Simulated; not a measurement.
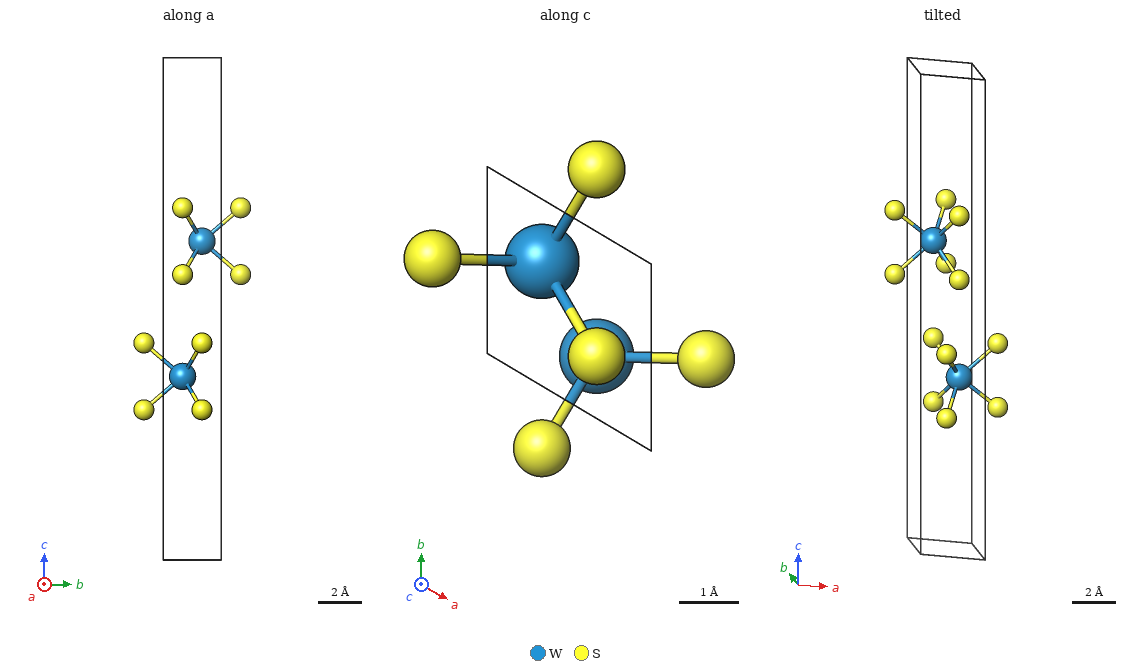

Structure drawing (ball-and-stick), viewed along the a axis, along the c axis and slightly off an axis. Lines trace the edges of the simulation cell. A few atoms beyond the faces are included. Cell: a = 3.240 Å, b = 3.170 Å, c = 23.567 Å, α = 90.00°, β = 90.00°, γ = 120.74°.

In words:

- The compound is WS2.
- Content of the cell: 2 W, 4 S (Z = 2).
- The neighbours of W are six S in a trigonal prismatic arrangement at about 2.4 Å. S is surrounded by three W in a trigonal pyramidal arrangement at about 2.4 Å. Some metal-metal contacts may not be counted.
- The contacts within bonding distance build WS2 layers parallel to (001).

The cell started as a structure listed in the Materials Project. The cell was then strained or its atoms displaced on purpose. It was run through an electronic-structure code as a DFT input.

Timing: the PBEsol single point behind this (6 atoms in its input) took 28 s on one thread of Intel Xeon Platinum 8488C (Sapphire Rapids), with a peak memory of 0.74 GiB. The host was shared, and the program was a development build.
